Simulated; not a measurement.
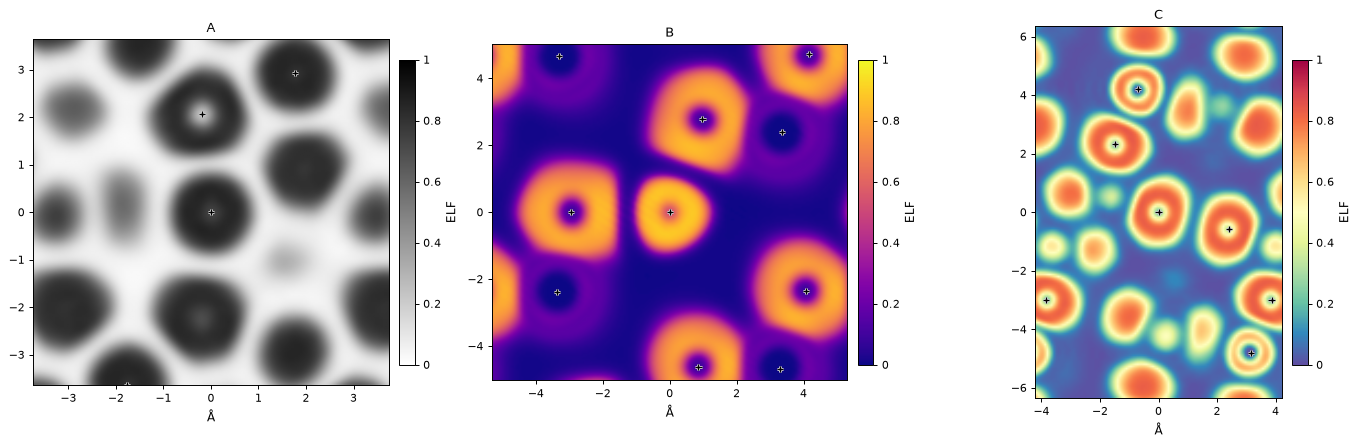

The ELF of 3 systems, each on a plane through atoms (crosses mark nuclei in the plane).

Level of theory: DFT PBE, scalar-relativistic, plane waves, PAW.

System 1: ScTi$_{9}$O$_{20}$ (cell charge −1, with a compensating background) (cell with a defect), the (011) plane of the calculation cell. Computed without spin polarisation.

```
Sc Ti O
1.0
    -1.89960   -5.69880    4.84887
    -5.69880    1.89960   -4.84887
     5.69880   -1.89960   -4.84887
Sc Ti O
1 9 20
Cartesian
  -1.8996 -1.8996 -4.8489
  -5.6979 1.8849 -4.8361
  1.9143 -1.8987 -4.8616
  -3.8001 -3.7845 0.0128
  -0.0147 -3.8001 -0.0128
  1.9044 -3.7993 -2.4211
  -1.8998 -0.0048 -2.4278
  -0.0048 -1.8995 -7.2699
  0.0000 -5.6988 2.4244
  -1.8994 -3.7944 -2.4278
  1.8236 -3.7822 -0.4799
  3.8103 -1.8938 -5.2531
  0.0760 -1.9166 -5.3288
  -5.6988 -3.7992 -0.4152
  -1.9107 -3.8050 -0.4042
  -1.8996 -1.8996 -2.7346
  0.0095 -0.0380 -7.6632
  1.8719 -1.8852 -2.8585
  1.8902 -5.6608 -2.8142
  -5.6711 -1.9140 -2.8585
  1.8938 -3.7881 -4.4447
  -1.8826 0.0760 -4.3690
  0.0058 -1.9107 0.4042
  0.0000 -5.6988 0.4152
  -1.9166 -3.8752 -4.3690
  3.7992 -3.7992 -2.1143
  -1.8852 -5.6711 2.8585
  -3.7612 0.0094 -2.0346
  -3.8136 -3.8269 -1.9904
  -0.0380 -3.8086 -2.0346
```

System 2: Hf$_{8}$HO$_{16}$ (cell charge +1, with a compensating background) (cell with a defect), the (010) plane of the calculation cell. 

```yaml
crystal:
  lattice:
    - [-4.26782, 0.00000, -5.27156]
    - [5.16092, 5.21212, -0.00534]
    - [5.16092, -5.21212, -0.00534]
  atoms:
    - { symbol: Hf, position: [0.30550, 0.02822, 0.56090] }
    - { symbol: Hf, position: [0.30109, 0.51893, 0.05986] }
    - { symbol: Hf, position: [0.21033, 0.43012, 0.47879] }
    - { symbol: Hf, position: [0.21419, 0.95101, 0.99200] }
    - { symbol: Hf, position: [0.71790, 0.49572, 0.95362] }
    - { symbol: Hf, position: [0.71238, 0.98908, 0.44814] }
    - { symbol: Hf, position: [0.79935, 0.06122, 0.01456] }
    - { symbol: Hf, position: [0.78886, 0.55320, 0.51777] }
    - { symbol: O, position: [0.02688, 0.10578, 0.36396] }
    - { symbol: O, position: [0.02675, 0.60794, 0.86529] }
    - { symbol: O, position: [0.48590, 0.14327, 0.89748] }
    - { symbol: O, position: [0.48356, 0.63515, 0.39857] }
    - { symbol: O, position: [0.98846, 0.40134, 0.14396] }
    - { symbol: O, position: [0.98608, 0.89330, 0.63413] }
    - { symbol: O, position: [0.52270, 0.36145, 0.60718] }
    - { symbol: O, position: [0.52648, 0.86858, 0.10708] }
    - { symbol: O, position: [0.66296, 0.03463, 0.69906] }
    - { symbol: O, position: [0.67624, 0.54334, 0.20668] }
    - { symbol: O, position: [0.85090, 0.81029, 0.96997] }
    - { symbol: O, position: [0.85092, 0.30708, 0.47121] }
    - { symbol: O, position: [0.35451, 0.48223, 0.80629] }
    - { symbol: O, position: [0.34302, 0.96292, 0.30880] }
    - { symbol: O, position: [0.18922, 0.70133, 0.56862] }
    - { symbol: O, position: [0.16768, 0.20383, 0.03716] }
    - { symbol: H, position: [0.28009, 0.69789, 0.71661] }
```

System 3: KZn$_{15}$Se$_{16}$ (cell with a defect), the (101̄) plane of the calculation cell. Spin-polarised.

```xyz
32
Lattice="-5.7318 5.7318 -5.7318 -5.7318 -5.7318 5.7318 5.7318 5.7318 5.7318" Properties=species:S:1:pos:R:3 pbc="T T T"
K    -5.7318    2.8659    2.8659
Zn    0.0037    5.6770    0.0548
Zn   -2.8111    2.8622    5.7866
Zn    0.0000    2.8659    2.8659
Zn    2.8111    5.7866    2.8695
Zn   -5.7318   -2.8659    2.8659
Zn    0.0037    0.0548    5.6770
Zn    2.8111    2.8695    5.7866
Zn   -0.0037    0.0548    0.0548
Zn   -2.9207   -2.8695    5.6770
Zn   -2.8111    5.7866    2.8622
Zn   -5.7318    2.8659   -2.8659
Zn   -2.9207    5.6770   -2.8695
Zn   -0.0037    5.6770    5.6770
Zn   -2.8111    2.8695   -0.0548
Zn   -2.8111   -0.0548    2.8695
Se    4.0346    4.5630    4.5630
Se   -1.3958    7.2018    1.4167
Se    1.3958    9.9934    1.4167
Se   -1.4492    4.2617    4.2617
Se   -4.3360    1.4701   -1.4167
Se   -7.1276   -1.4167    4.2617
Se   -1.3958    1.4167    7.2018
Se   -4.3360   -1.4167    1.4701
Se   -1.4492    1.4701    1.4701
Se    1.4492    4.2617    1.4701
Se    1.3958    1.4167    9.9934
Se   -7.1276    4.2617   -1.4167
Se    1.4492    1.4701    4.2617
Se   -7.4289    1.1688    1.1688
Se   -4.0346    4.5630    1.1688
Se   -4.0346    1.1688    4.5630
```

### Which map belongs to which system?

Panel A is system 2, Hf$_{8}$HO$_{16}$: the plane holds Hf and O. Hf–O (2.07 Å): the ELF peaks at about 0.85 in the valence shell of O, 0.6 Å from its nucleus, and drops to about 0.20 between the two atoms; no localised pair shows between them. Panel B is system 3, KZn$_{15}$Se$_{16}$: the plane holds K, Zn and Se. Zn–Se (2.45 Å): the ELF is about 0.60 at the midpoint. Panel C is system 1, ScTi$_{9}$O$_{20}$: the plane holds Sc, Ti and O. Sc–O (2.03 Å): the ELF peaks at about 0.85 in the valence shell of O, 0.6 Å from its nucleus, and drops to about 0.15 between the two atoms: no shared electron pair shows on this line.

Timing: 3 timed runs behind this (PBE relaxation; inputs of 25 to 32 atoms) needed 19 s to 2.8 min of wall time each, on 8 threads of Arm Neoverse V1 or Arm Neoverse V2. Launch command: `dft run input.yaml --threads 8 --pin off --max-ram 16384MiB --backend cpu --events-out ev --progress --plain --runs-dir out`. The hosts were shared with other jobs. The program was a development build.
